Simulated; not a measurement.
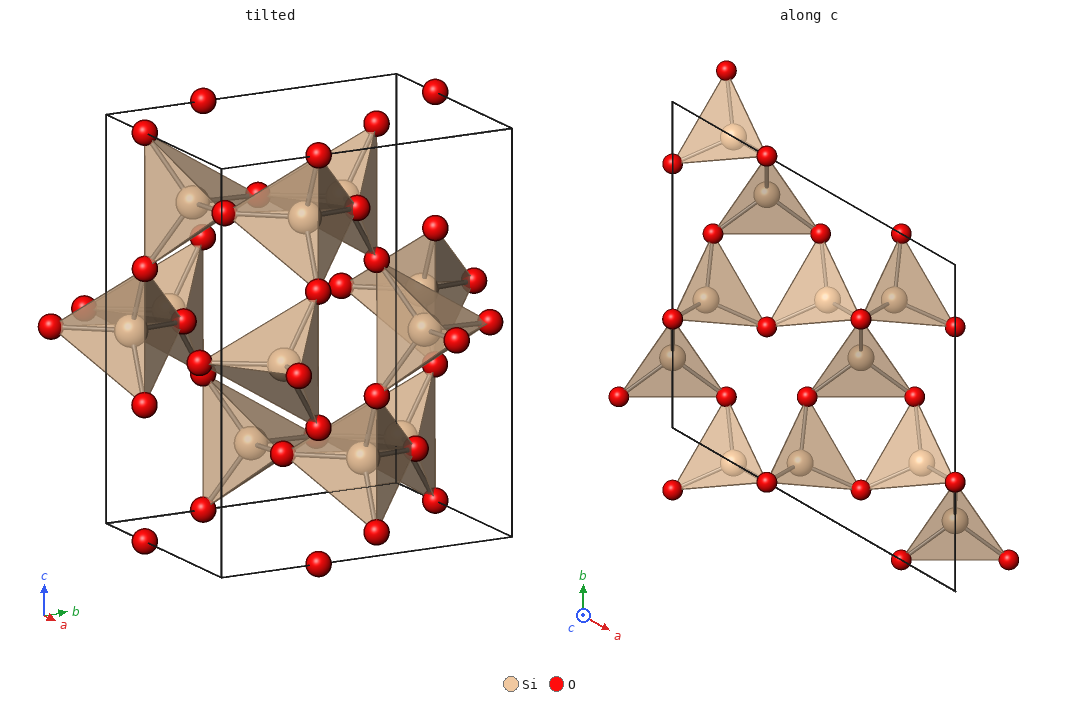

The crystal in a polyhedral representation, seen slightly off an axis and along the c axis. The lines enclose the conventional unit cell; boundary atoms appear with their images. Some neighbours outside the box are added.

SiO2, space group R32 (No. 155), a = 7.956 Å, b = 7.956 Å, c = 7.849 Å, α = 90.00°, β = 90.00°, γ = 120.00°. Starting structure: a structure listed in the Materials Project. Earlier steps of the study may have refined or changed the cell and positions. An electronic-structure calculation with the program was run on it.

This one geometry was computed with an electronic-structure code (DFT, plane waves, PAW) at four levels of theory: PBE0, HSE06, PBE and r2SCAN. It was relaxed beforehand with r2SCAN.

Which level gives the highest pressure at this volume, and what does that say about its equilibrium volume?

Highest: PBE (4.0 GPa), which points to the largest equilibrium volume. Lowest, with the smallest volume: PBE0 (-0.2 GPa), HSE06 (-0.1 GPa) and r2SCAN (0.0 GPa). Levels within 0.5 GPa of each other can't be told apart.

How does the band gap change with the level of theory?

PBE: a gap of 5.70 eV, indirect; r2SCAN: a gap of 6.35 eV, indirect; HSE06: a gap of 7.46 eV, indirect; PBE0: a gap of 8.22 eV, indirect.

Collect the results in a table.

| level | cutoff (eV) | k-mesh of the run's cell | gap (eV) | pressure (GPa) |
| --- | --- | --- | --- | --- |
| PBE0 | 420 | 4×4×4 | 8.22 | -0.2 |
| HSE06 | 420 | 4×4×4 | 7.46 | -0.1 |
| PBE | 420 | 6×6×6 | 5.70 | 4.0 |
| r2SCAN | 500 | 6×6×6 | 6.35 | 0.0 |

Gaps are taken on the k-mesh or band path of each run.

Wall times with 9 atoms in the input: PBE band structure, 5 s; r2SCAN single point, 5.2 s; PBE0 single point, 46 s; HSE06 single point, 67 s. They ran on 4 threads of Intel Xeon 6975P-C (Granite Rapids). Launch command: `dft run input.yaml --threads 4 --pin off --max-ram 6451MiB --backend cpu --events-out ev --progress --plain --runs-dir out`. This isn't a like-for-like benchmark. The hosts were shared, so the times are rough. The program was a development build.
